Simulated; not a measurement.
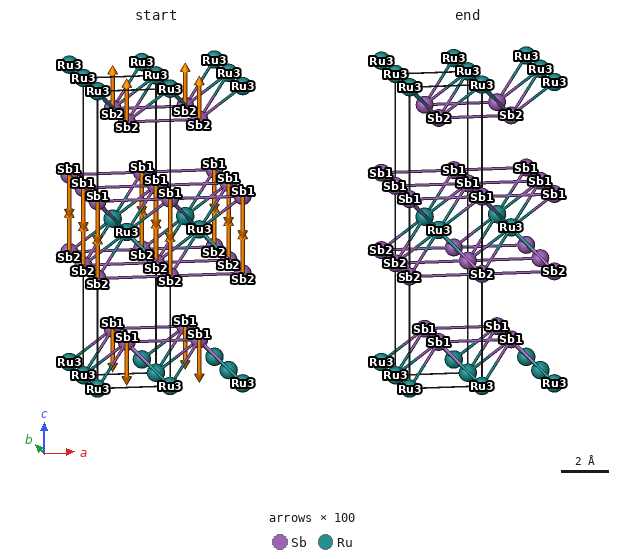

The structure of solid Sb2Ru (a generated structure, set up in I4/mmm) before (left) and after (right) a relaxation, at one scale. The orange arrows give the displacements (the part carried along by the change of the cell is left out), 100 times their true length.

A ball-and-stick model of the conventional cell (2 times the calculation's cell), repeated 2 × 2 × 1 with one cell outlined, seen slightly off an axis. Lengths and directions refer to the drawn axes.

Case: Al → Sb on all its sites, cell and atoms relaxed.

Level of theory: DFT r2SCAN, scalar-relativistic, plane waves, PAW.

Input file:
```yaml
crystal:
  lattice:
    - [-1.5856820266, 1.5856820266, 6.4845695898]
    - [1.5856820266, -1.5856820266, 6.4845695898]
    - [1.5856820266, 1.5856820266, -6.4845695898]
  atoms:
    - { symbol: Sb, position: [0.6297813164, 0.6297813164, 0.0] }
    - { symbol: Sb, position: [0.3702186836, 0.3702186836, 0.0] }
    - { symbol: Ru, position: [0.0, 0.0, 0.0] }
basis:
  ecutwfc: 500
kpoints:
  mp_grid: { grid: [18, 18, 18] }
hamiltonian:
  xc: r2scan
scf:
  occupations: { method: gaussian, width: 0.1 }
output:
  forces: true
  stress: true
  eigenvalues: true
relax:
  adjacent_minimum: "off"
  f_tol: 0.01
  max_steps: 60
  cell: { stress_tol: 0.1 }
```

Launched with:
```bash
dft run input.yaml --threads 1 --pin off --max-ram 2560MiB --backend cpu --events-out ev --progress --plain --runs-dir out
```

Q: What changed between the two?

A: The run was cut off at its time limit before it had confirmed the relaxation, so the last structure need not be the relaxed one. The energy falls by 0.6 meV per atom in 3 geometry steps. The largest force component goes from 0.029 to 0.0016 eV/Å. The pressure goes from −0.01 to 0.01 GPa. The largest moves relative to the cell, 0.019 Å, are those of Sb1 and Sb2. Sb1 goes along −c. Ru stays in place. The volume changes by +1.0 %, with a = b 3.171 → 3.166 Å (−0.2 %), c 12.969 → 13.145 Å (+1.4 %). Near-neighbour distances that change, for instance: Sb1–Sb1 3.171 → 3.166 Å. The space group stays I4/mmm (No. 139). The run took 15 min on 1 thread of Intel(R) Xeon(R) Processor @ 2.50GHz (Skylake/Cascade Lake) (shared host), peak memory 1.2 GiB.
